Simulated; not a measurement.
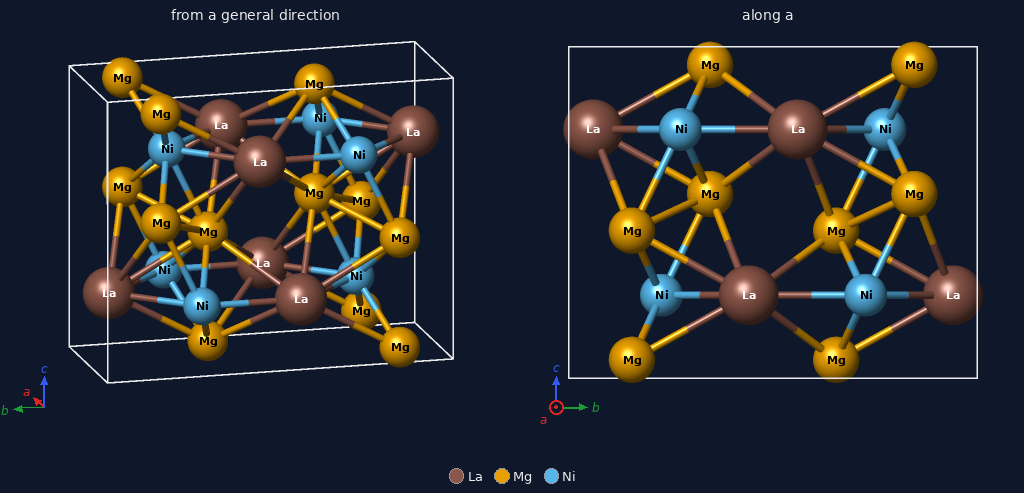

We look at a ball-and-stick model of the crystal from a general direction and along the a axis. The frame is the conventional unit cell; atoms at its boundary are shown with their periodic copies.

Size of the cell: a = 4.24 Å, b = 10.34 Å, c = 8.39 Å, α = 90.00°, β = 90.00°, γ = 90.00°.

Sticks mark La–Mg up to 3.47 Å, La–Ni up to 3.31 Å, Mg–Mg up to 3.18 Å, Mg–Ni up to 3.11 Å (cut-off distances).

Which compound is drawn?

Answer. LaMg₂Ni. The cell holds 4 La, 8 Mg, 4 Ni, counting shared atoms by their share.

Identify the Bravais lattice.

Answer. Base-centred orthorhombic.

State the space group and its number.

Answer. Cmcm (No. 63), with La on 4c, Mg on 8f and Ni on 4c.

The structure comes from a structure as deposited in the Crystallography Open Database. Earlier steps of the study, as a rule a relaxation of our own, may have changed the cell and positions, so they can lie some per cent off the listed ones. A calculation with the program used it as input.

Cost: the PBE single point behind this (8 atoms in its input) took 8.4 s of wall time on 8 threads of Arm Neoverse V2, with a peak memory of 1.1 GiB. Command: `dft run input.yaml --threads 8 --pin off --max-ram 14336MiB --backend cpu --events-out ev --progress --plain --runs-dir out`. The host was shared, and the program was a development build.
